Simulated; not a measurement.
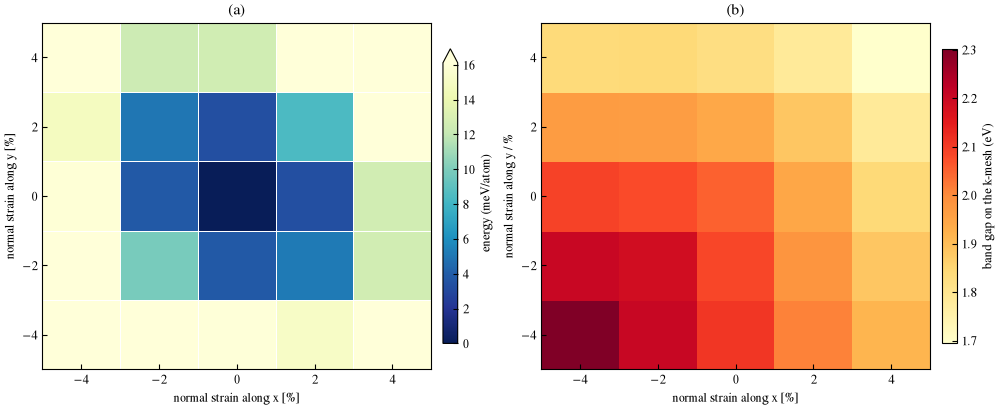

ZnS (P6_3mc, No. 186; 8 atoms in the cell). The energy is mapped over two homogeneous strains (x along [1 0 0], y along [1 2 0], z along [0 0 1] of the conventional cell). The first coordinate is: normal strain along x; the second: normal strain along y. Nothing is relaxed (fractional coordinates fixed). The scan uses a 5 × 5 grid. All energies are given in meV/atom relative to the lowest grid point. All numbers below come from DFT PBE, scalar-relativistic, plane waves, PAW. Settings: cutoff 520 eV, k-mesh 9×9×2 in the order of the run's cell vectors, gaussian smearing 0.05 eV, no spin polarisation.

Panel (a) is the energy and panel (b) the computed band gap on the k-mesh on the same grid.

Drawn: one coloured cell a grid point, one colour for all values above the top of the scale.

How does the band gap on the k-mesh vary over the map, and what is it at the lowest grid point?

It runs from 1.69 eV at normal strain along x = 4 %, normal strain along y = 4 % to 2.30 eV at normal strain along x = −4 %, normal strain along y = −4 %. At the lowest grid point, normal strain along x = 0 %, normal strain along y = 0 %, it is 2.05 eV.

The run behind this (8 atoms in its input) took 7 min on 2 threads of Arm Neoverse V2. Command: `dft run input.yaml --threads 2 --pin off --max-ram 4096MiB --backend cpu --events-out ev --progress --plain --runs-dir out`. The host was shared, and the program was a development build.
